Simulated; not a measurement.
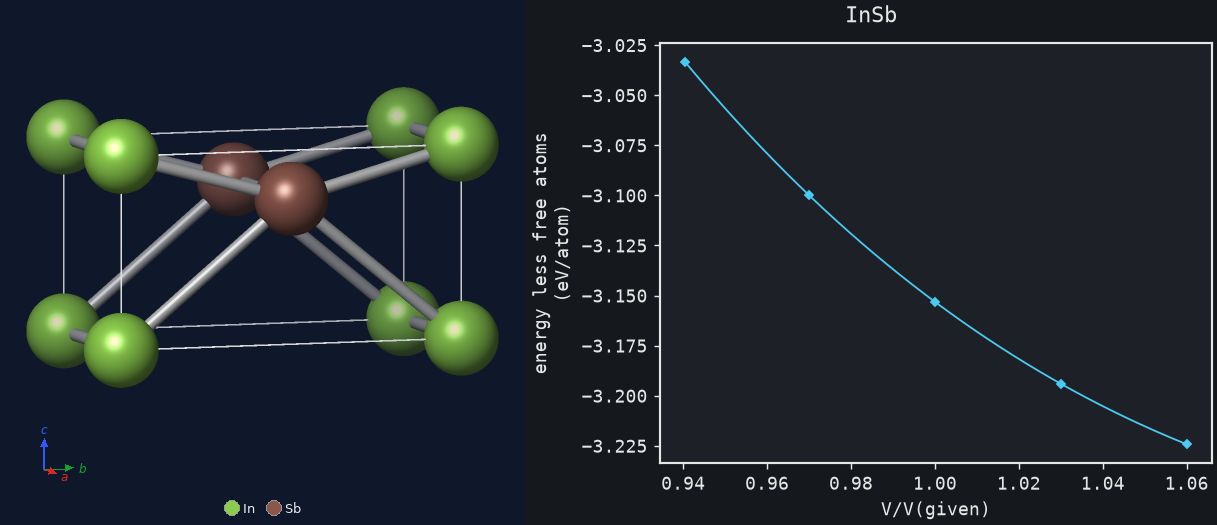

Plotted: energy less free atoms against V/V(given) for InSb, space group Pmm2 (No. 25). The conventional cell is drawn beside the plot.

Starting cell:
```yaml
crystal:
  lattice:
    - [2.91900, 0.00000, 0.00000]
    - [0.00000, 5.61800, 0.00000]
    - [0.00000, 0.00000, 3.06600]
  atoms:
    - { symbol: In, position: [0.00000, 0.00000, 0.00000] }
    - { symbol: Sb, position: [0.00000, 0.50000, 0.75000] }
```

Computed with an electronic-structure code: periodic Kohn-Sham DFT of a crystal at fixed atoms, scaled to the stated factor times the given cell; pressure positive in compression, energy less spherical unpolarised free atoms. Level: PBE.

method all-electron LAPW; relativity scalar; k mesh 14×7×13; occupations Fermi–Dirac; smearing width 0.08 eV; basis error target 1 (meV/atom); nucleus Gaussian.

V(given) is 25.14 Å³/atom.

From this curve and the settings, what does the calculation give for the pressure at the same points?

The pressure falls from 16.0 GPa at V/V(given) 0.941 to 5.4 GPa at 1.060.

```json
{"V/V(given)": "0.941", "pressure (GPa)": "16.0"}
{"V/V(given)": "0.970", "pressure (GPa)": "12.8"}
{"V/V(given)": "1.000", "pressure (GPa)": "9.9"}
{"V/V(given)": "1.030", "pressure (GPa)": "7.5"}
{"V/V(given)": "1.060", "pressure (GPa)": "5.4"}
```

Limits of the calculation: no spin-orbit coupling on heavy atoms; the volumes run don't bracket the minimum of the energy, so any equilibrium value is extrapolated; the atomic fractions, and in a volume scan the shape, are frozen while scaling, which makes layered, chain and framework solids too stiff.

Timing: 5 timed runs behind this (inputs of 2 atoms) took 1.8 to 2.2 min of wall time each (median 1.9 min), on one thread (processor not recorded). The program was a development build.
